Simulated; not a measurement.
System: zincblende GaSb, space group F-43m, 2 atoms in the primitive cell, volume scaled by a factor 1.02; cubic a = 6.159 Å. Run without spin-orbit coupling: r2SCAN, built-in PAW, 8×8×8 k mesh, 500 eV cutoff, Fermi-Dirac smearing of 0.05 eV. Run with it: r2SCAN, built-in PAW, 8×8×8 k mesh, 500 eV cutoff, Fermi-Dirac smearing of 0.05 eV. Neither carries moments.

Without spin-orbit coupling the direct gaps are 0.32 eV at Γ and 1.83 eV at L.

Q: What does spin-orbit coupling change near the gap?

A: The threefold valence top at Γ (six states with spin) splits into a fourfold level on top and a twofold one 0.70 eV below it, the split-off level. The vertical gap goes from 0.32 to 0.10 eV at Γ and from 1.83 to 1.65 eV at L. A third of the splitting is 0.23 eV, which accounts for the change at Γ: the fourfold level rises by about that much. The smallest gap over all k points computed narrows from 0.32 eV (valence top at Γ, conduction bottom at Γ) to 0.10 eV.

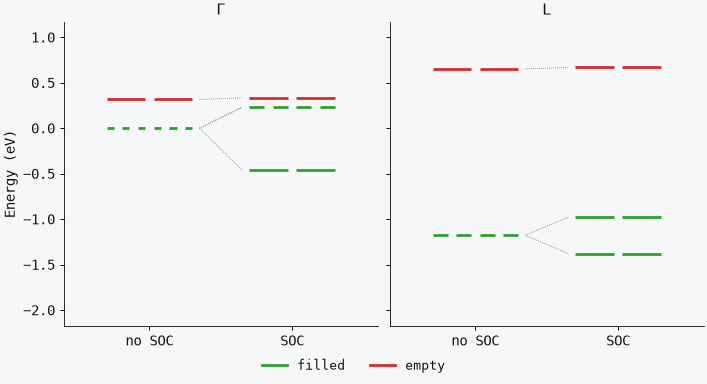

Levels at Γ and L, each bar one state with spin counted. Zero is the valence top without spin-orbit coupling, and the two sets are aligned on the mean of the six top valence states at Γ.

The PAW data sets were made with another functional. LDA, GGA and most meta-GGA functionals understate gaps.

Wall times with 2 atoms in the input: r2SCAN single point, 5.7 s on 2 threads of Arm Neoverse V2; r2SCAN single point with spin-orbit coupling, 19 s on 2 threads of Arm Neoverse V1. Launch command: `dft run input.yaml --threads 2 --pin off --max-ram 5120MiB --backend cpu --events-out ev --progress --plain --runs-dir out`. This isn't a like-for-like benchmark. The hosts were shared, and the program was a development build.
